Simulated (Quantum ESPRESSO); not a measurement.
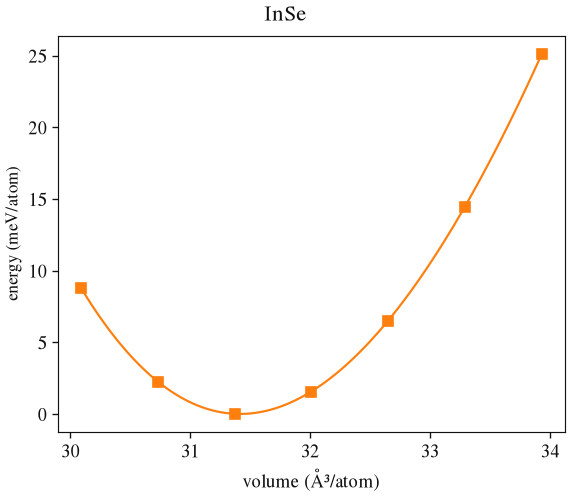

Plotted: energy against volume for InSe, space group P-6m2 (No. 187).

Starting cell:
```xyz
8
Lattice="4.0473 0.0000 0.0000 -2.0237 3.5051 0.0000 0.0000 0.0000 18.0521" Properties=species:S:1:pos:R:3 pbc="T T T"
In    0.0000    2.3367    1.3971
In    0.0000    2.3367   16.6550
In    0.0000    0.0000    7.6289
In    0.0000    0.0000   10.4231
Se    0.0000    2.3367    6.3721
Se    0.0000    2.3367   11.6800
Se    2.0237    1.1684    2.6537
Se    2.0237    1.1684   15.3984
```

Calculation (Quantum ESPRESSO 7.5): plane-wave DFT, no spin polarisation; energies at scaled volumes of the given cell, shape and fractions fixed, counted from the fit's minimum, third-order Birch-Murnaghan fit. Level: PBEsol.

- k mesh: 8×8×2
- occupations: Fermi–Dirac
- smearing width: 0.05 eV
- potentials: GBRV 1.5 PBEsol
- wave cutoff: 761.9 eV
- density cutoff: 6095 eV

From this curve and the settings, what does the calculation give for the pressure at the same points?

The pressure falls from 2.11 GPa at volume 30.09 Å³/atom to −3.06 GPa at 33.93 Å³/atom, and changes sign near 31.35 Å³/atom.

| volume (Å³/atom) | pressure (GPa) |
| --- | --- |
| 30.09 | 2.11 |
| 30.73 | 0.97 |
| 31.37 | −0.03 |
| 32.01 | −0.93 |
| 32.65 | −1.72 |
| 33.29 | −2.43 |
| 33.93 | −3.06 |

Keep in mind: the atomic fractions, and in a volume scan the shape, are frozen while scaling, which makes layered, chain and framework solids too stiff.

Run time: the PBEsol equation of state behind this (8 atoms in its input) took 23 min (wall time) on 2 MPI ranks of Arm Neoverse V2. Launch command: `OMP_NUM_THREADS=1 mpirun -n 2 pw.x -nk 2 -in pw.in > pw.out`. The host was shared with other jobs.
